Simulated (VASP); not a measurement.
## Two runs on SnO

System: SnO (P4/nmm, 4 atoms in the cell).
Method of run A: Kohn-Sham DFT of a periodic cell, vdW-DF2, VASP PAW PBE potentials, recommended, no spin polarisation (VASP 6.6.1).

The structure derives from a Materials Project entry. 

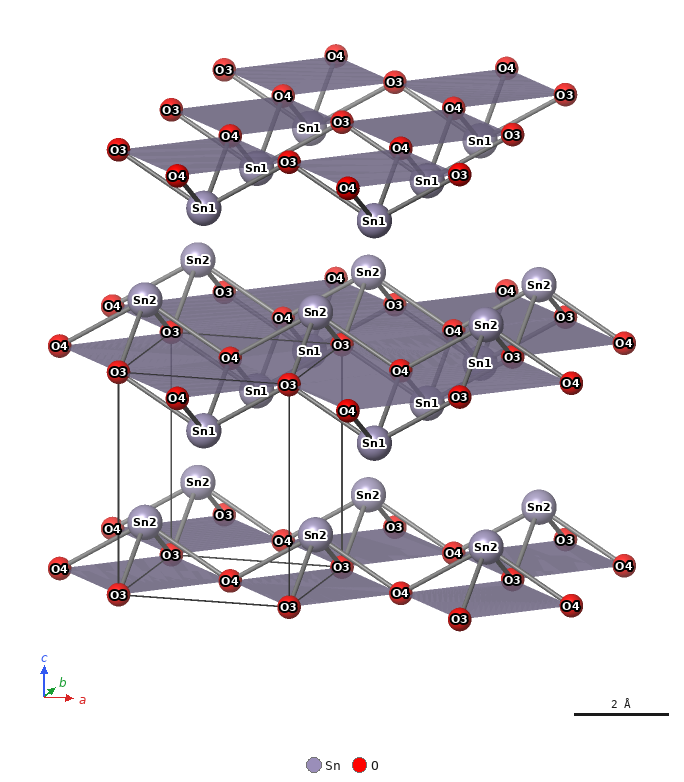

The input geometry (polyhedral view of the cell of the calculation, repeated 2 × 2 × 2, seen slightly off an axis; polyhedra are completed across the faces of the cell; atoms are numbered from 1 in the order of the input).

INCAR, run A:
```
PREC = Accurate ; ENCUT = 600
EDIFF = 1E-7 ; ISMEAR = -1
SIGMA = 0.05 ; LREAL = False
LASPH = True ; NELM = 80
ALGO = Normal ; ISIF = 3
LWAVE = False ; LCHARG = False
GGA = ML ; LUSE_VDW = True
AGGAC = 0.0 ; ZAB_VDW = -1.8867
IBRION = 2 ; NSW = 60
EDIFFG = -0.01
```

KPOINTS, run A:
```
Automatic mesh
0
Gamma
  7 7 6
```

POSCAR, run A:
```
SnO
1.0
    3.8136952200      0.0000000000      0.0000000000
    0.0000000000      3.8136952200      0.0000000000
    0.0000000000      0.0000000000      4.8869133000
Sn O
2 2
Direct
    0.5000000000      0.0000000000      0.7646261400
    0.0000000000      0.5000000000      0.2353738600
    0.0000000000      0.0000000000      0.0000000000
    0.5000000000      0.5000000000      0.0000000000
```

Launched with:
```bash
cat potpaw_PBE.64/Sn_d/POTCAR potpaw_PBE.64/O/POTCAR > POTCAR
mpirun -np 1 vasp_std > vasp.out
```

Hardware: 1 thread of Intel Xeon (Granite Rapids), 176 GiB of memory available, shared host.

OSZICAR and lines of OUTCAR (run A):
```
N       E                     dE             d eps       ncg     rms          rms(c)
DAV:   1     0.436625155737E+03    0.43663E+03   -0.22477E+04  1944   0.275E+03
DAV:   2     0.430194142749E+02   -0.39361E+03   -0.38561E+03  2056   0.617E+02
DAV:   3    -0.154711389394E+02   -0.58491E+02   -0.57910E+02  2264   0.204E+02
DAV:   4    -0.178462827828E+02   -0.23751E+01   -0.23721E+01  2240   0.456E+01
DAV:   5    -0.179090626703E+02   -0.62780E-01   -0.62767E-01  2456   0.748E+00    0.141E+01
DAV:   6    -0.126365082842E+02    0.52726E+01   -0.36070E+01  3224   0.591E+01    0.513E+00
DAV:   7    -0.126206177661E+02    0.15891E-01   -0.32484E+00  2320   0.120E+01    0.262E+00
[...]
       N       E                     dE             d eps       ncg     rms          rms(c)
DAV:   1    -0.128847787978E+02   -0.81465E-03   -0.36376E-02  2136   0.186E+00    0.173E-01
DAV:   2    -0.128843282495E+02    0.45055E-03   -0.12539E-03  2664   0.537E-01    0.102E-01
DAV:   3    -0.128840706321E+02    0.25762E-03   -0.61466E-04  2640   0.400E-01    0.133E-02
DAV:   4    -0.128840731231E+02   -0.24910E-05   -0.12500E-04  2224   0.143E-01    0.776E-03
DAV:   5    -0.128840698490E+02    0.32741E-05   -0.11837E-05  2480   0.485E-02    0.296E-03
DAV:   6    -0.128840703302E+02   -0.48122E-06   -0.27159E-06  2544   0.233E-02    0.142E-03
DAV:   7    -0.128840701915E+02    0.13868E-06   -0.22111E-07  1352   0.529E-03    0.690E-04
DAV:   8    -0.128840702490E+02   -0.57468E-07   -0.64393E-08  1032   0.320E-03
  14 F= -.12884070E+02 E0= -.12884070E+02  d E =-.170708E-03
[... from OUTCAR:]
  free energy    TOTEN  =       -12.88407025 eV
  energy without entropy =      -12.88407022  energy(sigma->0) =      -12.88407023
 E-fermi :   5.2097     XC(G=0):  -9.1167     alpha+bet :-10.2151
  free  energy   TOTEN  =       -12.8840702490 eV
  energy  without entropy=      -12.8840702157  energy(sigma->0) =      -12.88407023
```

For run B the input was changed thus:
```diff
-LASPH = True ; NELM = 80
-ALGO = Normal ; ISIF = 3
+LASPH = True ; NELM = 100
+ALGO = Fast ; ISIF = 3
-GGA = ML ; LUSE_VDW = True
-AGGAC = 0.0 ; ZAB_VDW = -1.8867
-IBRION = 2 ; NSW = 60
+GGA = MK ; LUSE_VDW = True
+AGGAC = 0.0 ; PARAM1 = 0.1234
+PARAM2 = 0.711357 ; ZAB_VDW = -1.8867
+IBRION = 2 ; NSW = 40
```

How does run B compare with run A?

The total energies belong to different models, so their difference says nothing on which is more stable or more accurate. The gap on the mesh goes from 1.42 to 0.45 eV. The volume per atom goes from 21.36 to 17.92 Å³. The SCF takes 118 iterations over all geometry steps against 151.

OSZICAR and lines of OUTCAR (run B):
```
N       E                     dE             d eps       ncg     rms          rms(c)
DAV:   1     0.427282704415E+03    0.42728E+03   -0.22389E+04  1944   0.274E+03
DAV:   2     0.415265520407E+02   -0.38576E+03   -0.37845E+03  2040   0.612E+02
DAV:   3    -0.158013737928E+02   -0.57328E+02   -0.56723E+02  2272   0.201E+02
DAV:   4    -0.182298069589E+02   -0.24284E+01   -0.24251E+01  2240   0.453E+01
DAV:   5    -0.182921609441E+02   -0.62354E-01   -0.62348E-01  2432   0.746E+00    0.117E+01
RMM:   6    -0.144391237306E+02    0.38530E+01   -0.16682E+01  2192   0.211E+01    0.422E+00
RMM:   7    -0.145383342705E+02   -0.99211E-01   -0.23367E+00  2328   0.921E+00    0.259E+00
[...]
DAV:   1    -0.145444526753E+02   -0.14367E-02   -0.46550E-02  2376   0.278E+00    0.244E-01
RMM:   2    -0.145432091489E+02    0.12435E-02   -0.40686E-03  2113   0.657E-01    0.839E-02
RMM:   3    -0.145430757541E+02    0.13339E-03   -0.84499E-04  2330   0.302E-01    0.336E-02
RMM:   4    -0.145430622714E+02    0.13483E-04   -0.32019E-04  2428   0.158E-01    0.160E-02
RMM:   5    -0.145430684198E+02   -0.61484E-05   -0.82414E-05  2663   0.742E-02    0.155E-02
RMM:   6    -0.145430702413E+02   -0.18216E-05   -0.14882E-05  2453   0.305E-02    0.150E-02
RMM:   7    -0.145430701279E+02    0.11341E-06   -0.62364E-06  2229   0.308E-02    0.267E-02
RMM:   8    -0.145430697637E+02    0.36423E-06   -0.26912E-06  2314   0.181E-02    0.485E-03
RMM:   9    -0.145430698178E+02   -0.54111E-07   -0.64440E-07  1847   0.605E-03
  11 F= -.14543070E+02 E0= -.14542983E+02  d E =-.230583E-03
[... from OUTCAR:]
  free energy    TOTEN  =       -14.54306982 eV
  energy without entropy =      -14.54289567  energy(sigma->0) =      -14.54298275
 E-fermi :   6.8418     XC(G=0): -10.2516     alpha+bet :-12.1722
  free  energy   TOTEN  =       -14.5430698178 eV
  energy  without entropy=      -14.5428956748  energy(sigma->0) =      -14.54298275
```

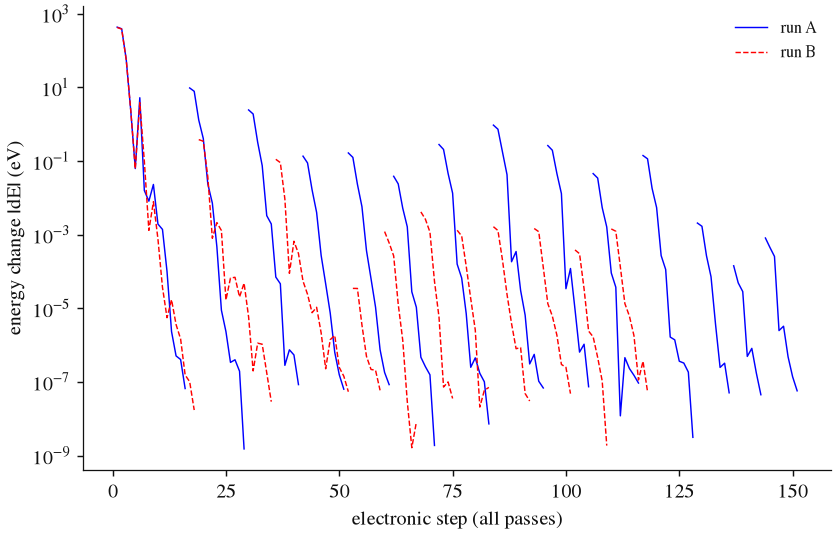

Convergence of the two runs: energy change |dE| against the electronic step. A break in a curve parts two SCF passes. Run A takes 151 steps in all, and run B takes 118.

The two runs side by side:

```csv
quantity,run A,run B
outcome,converged,converged
free energy per atom (eV),−3.2210,−3.6358
gap on the mesh (eV),1.42,0.45
pressure (GPa),0.01,0.00
volume per atom (Å³),21.36,17.92
largest force (eV/Å),0.003,0.000
SCF iterations,151,118
irreducible k-points,40,40
```

For run A: The volume changed by more than 5 % on the plane waves of the start, so the result carries a basis error; a second relaxation from the end is advised.

Run times: of two timed runs behind this (inputs of 4 atoms), the shorter needed 16 min of wall time and the longer 20 min, on one MPI rank of Intel Xeon 6975P-C (Granite Rapids). Among them: vdW-DF2 cell relaxation, 20 min. The machines were shared with other jobs, which can slow a run.
